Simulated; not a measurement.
B₃₂N₃₁O (cell charge +1, with a compensating background) (cell with a defect)

B₃₂N₃₁O (cell charge +1, with a compensating background) (cell with a defect), 64 atoms, a = 8.68 Å, b = 9.37 Å, c = 9.37 Å, α = 64.72°, β = 62.39°, γ = 62.39°.

These are results of an electronic-structure code, DFT PBE+D3(BJ), scalar-relativistic, plane waves, PAW, not measurements.

The density is the valence pseudo-density of a PAW calculation; it isn't the true density close to the nuclei.

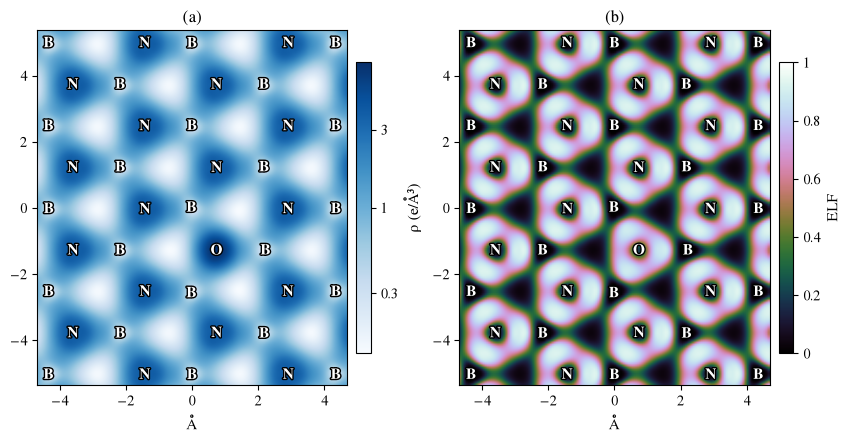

Figure 1. (a) valence charge density (pseudo); (b) electron localisation function on the (011) plane of the calculation cell.

> Describe what can be read from this map.

Atoms in the plane: B, O and N. B–N (1.42 Å): the density is about 1.9 e/Å³ at the midpoint; the ELF peaks at about 0.90 between the atoms, as expected for a short, strongly polar bond. B–O (1.49 Å): ρ at the midpoint is about 1.6 e/Å³; the ELF peaks at about 0.90 between the atoms; a shared but strongly polarised pair. B–N (1.46 Å): ρ is about 1.7 e/Å³ halfway; the ELF peaks at about 0.95 between the atoms, as expected for a polar covalent bond. Between the atoms the lowest density in this plane is 0.13 e/Å³.

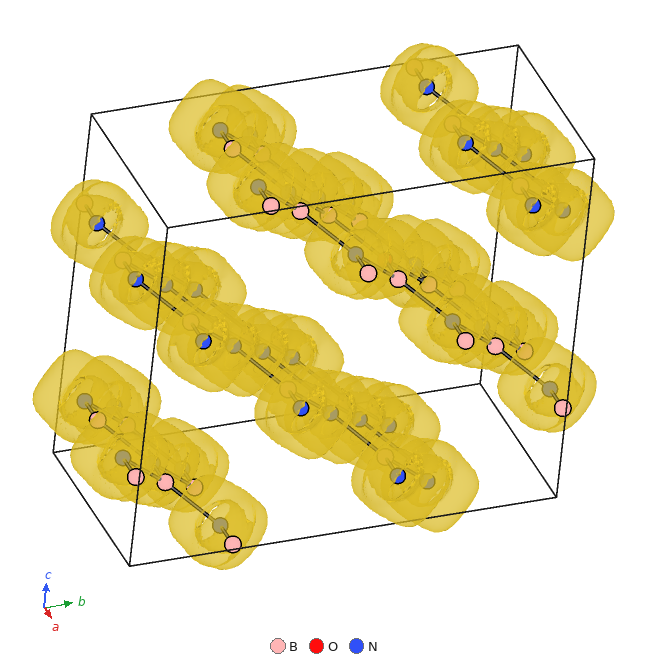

Figure 2. Isosurface of the ELF at 0.75 (yellow), seen slightly off an axis. Only the valence region is drawn (cores and ρ < 0.01 e/Å³ removed). Sticks mark near contacts.

> Where are the electrons localised?

The ELF exceeds this value in 31 regions on N in which the atom's valence shell and bonds are merged and one region on O in which the atom's valence shell and bonds are merged, counted in one cell of 64 atoms. Any copies at cell faces, edges or corners count once.

> Metal or insulator at this level of theory?

It is gapped, with a Kohn–Sham gap of 4.0 eV on the k-point mesh, an upper bound to the gap of this method.

The PBE+D3(BJ) relaxation behind this (64 atoms in its input) needed 3.4 min on 4 threads of virtual AMD Turin (Zen 5), with a peak memory of 2.8 GiB. Command: `dft run input.yaml --threads 4 --pin off --max-ram 10240MiB --backend cpu --events-out ev --progress --plain --runs-dir out`. The host was shared with other jobs. The program was a development build.
